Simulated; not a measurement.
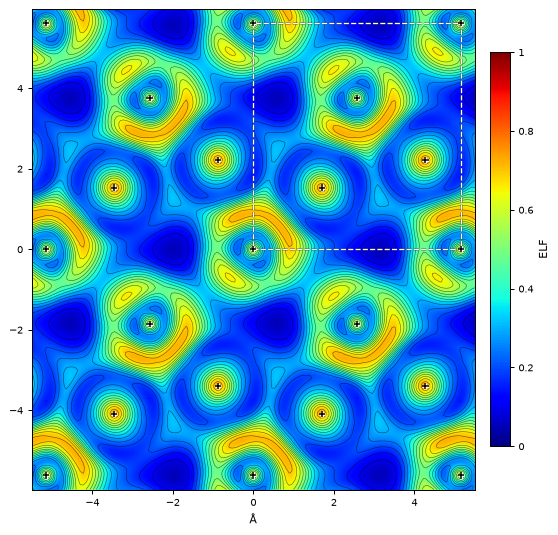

The electron localisation function on a plane through atoms (crosses mark nuclei in the plane).

All numbers below come from an electronic-structure code, DFT PBE, scalar-relativistic, plane waves, PAW.

Candidates:
A. SiNi, a = 5.15 Å, b = 3.38 Å, c = 5.62 Å, α = 90.00°, β = 90.00°, γ = 90.00°. Space group Pnma; a cell that goes back to a database of computed crystals (as listed there, or changed since), not necessarily the ambient phase; computed without spin polarisation.
B. Si, a = 5.47 Å, b = 5.47 Å, c = 5.47 Å, α = 90.00°, β = 90.00°, γ = 90.00°. Space group Fd-3m; a cell that goes back to a database of computed crystals (as listed there, or changed since), not necessarily the ambient phase.

> Which candidate gave the map?

Candidate A: SiNi on the (010) plane of the conventional cell, which holds Si and Ni. Si–Ni (2.29 Å): the ELF peaks at about 0.70 in the valence shell of Si, 0.9 Å from its nucleus, and is about 0.50 at the midpoint. Si–Ni (2.39 Å): the ELF peaks at about 0.70 in the valence shell of Si, 0.9 Å from its nucleus, and is about 0.50 at the midpoint.

Of two timed runs behind this (PBE cell relaxation; inputs of 2 to 8 atoms), the shorter needed 2.1 s of wall time and the longer 64 s, on 4 threads of Arm Neoverse N1 or Arm Neoverse V2. The hosts were shared, and the program was a development build.
